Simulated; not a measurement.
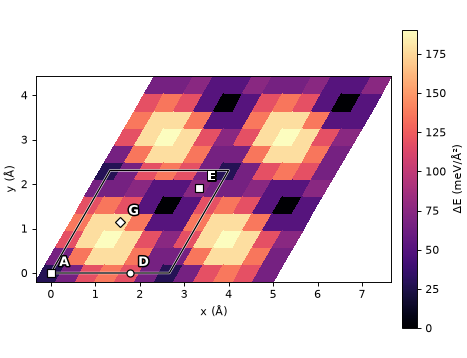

Ru (Fm-3m, No. 225; 6 atoms in the cell). Gamma surface: rigid slide across a plane, one fault a cell; the plane is (1 1 1) of the conventional cell. Places are given modulo a cell vector. The map is drawn in real space over the plane of the slide. Nothing is relaxed (rigid halves, spacing across the cut fixed). The grid has 6 × 6 points; 10 points were computed and 26 follow by symmetry. Energies: meV/Å², counted from the lowest grid point. All numbers below come from an electronic-structure code, DFT PBEsol, scalar-relativistic, plane waves, PAW. Settings: cutoff 420 eV, k-mesh 19×19×4 in the order of the run's cell vectors, gaussian smearing 0.15 eV, no spin polarisation.

In the figure: one coloured cell a grid point, the outline of one cell of the 2 × 2 shown, lettered points.

### Is D the lowest point of the computed grid?

No. D lies 119 meV/Å² above the lowest grid point, which is at (4/6, 4/6) of the cell vectors.

### Rank the lettered points by energy, lowest first.

A (29 meV/Å²), E (75 meV/Å²), D (119 meV/Å²), G (178 meV/Å²).

The run behind this (6 atoms in its input) took 9.4 min (wall time) on 2 threads of Arm Neoverse V2. The command was `dft run input.yaml --threads 2 --pin off --max-ram 4096MiB --backend cpu --events-out ev --progress --plain --runs-dir out`. The host was shared with other jobs. The program was a development build.
